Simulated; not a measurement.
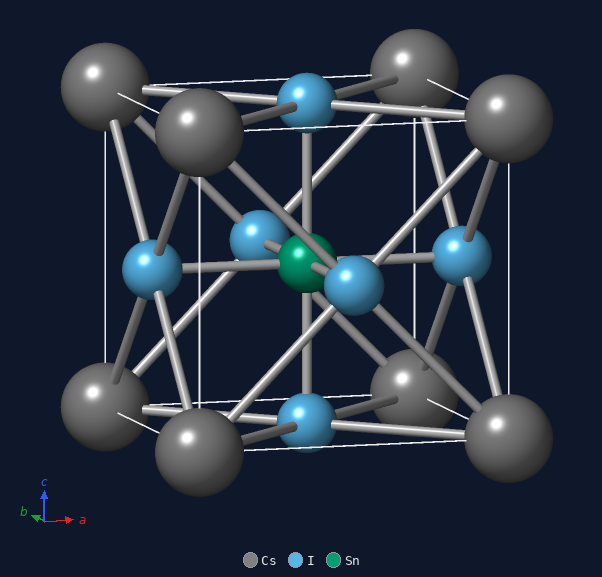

CsSnI₃, cubic perovskite, space group Pm-3m (No. 221), a = 6.206 Å, b = 6.206 Å, c = 6.206 Å, α = 90.00°, β = 90.00°, γ = 90.00°. Crystal structure, ball-and-stick style, seen slightly off an axis. The conventional unit cell is drawn as a box. This one geometry was run with six functionals. The cell is a measured structure from the Crystallography Open Database.

Alike in all runs: unnamed code; potentials built-in PAW; cutoff 420 eV; k mesh 5 × 5 × 5 on the run's cell of 5 atoms; occupations fermi-dirac, width 0.05 eV; no spin polarisation; no spin-orbit coupling.

| level | pressure (GPa) | gap (eV) |
| --- | --- | --- |
| PBEsol | -0.7 | 0.27 |
| LDA | -1.6 | 0.31 |
| RPBE | 1.6 | 0.34 |
| BLYP | 2.0 | 0.47 |
| revPBE | 1.4 | 0.33 |
| PBE | ? | ? |

Q: Fill in the row of PBE.

A: Pressure 0.5 GPa; gap 0.32 eV. That is between PBEsol and revPBE in pressure.

Q: Order the levels by the equilibrium volume that these pressures point to, smallest first.

A: LDA (-1.6 GPa), PBEsol (-0.7 GPa), PBE (0.5 GPa), revPBE (1.4 GPa), RPBE (1.6 GPa), BLYP (2.0 GPa). A higher pressure at one volume points to a larger equilibrium volume, as long as the bulk moduli are alike; rows a few tenths of a GPa apart can't be told apart.

Gaps are the least found on the k-mesh or band path.

Caveat: the k mesh misses the band edges, so the gap on the mesh is wider than the one along the path; the cell was measured hot, at 500 K; spin-orbit coupling is left out, which shifts the gaps of compounds of heavy elements; semilocal functionals give gaps below the measured ones; gaps of a few tenths of an eV or less are fragile: at this level of theory the bands may already be inverted off the mesh, while measured gaps, where the compound is known, are often wider than semilocal functionals give.

Wall times with 5 atoms in the input: PBE band structure, 18 s; PBEsol band structure, 18 s; BLYP band structure, 18 s; RPBE band structure, 19 s; revPBE band structure, 31 s; LDA band structure, 32 s. They ran on 2 threads of Arm Neoverse V1. Launch command: `dft run input.yaml --threads 2 --pin off --max-ram 5632MiB --backend cpu --events-out ev --progress --plain --runs-dir out`. Each time covers all that its run computed. The hosts were shared, and the program was a development build.
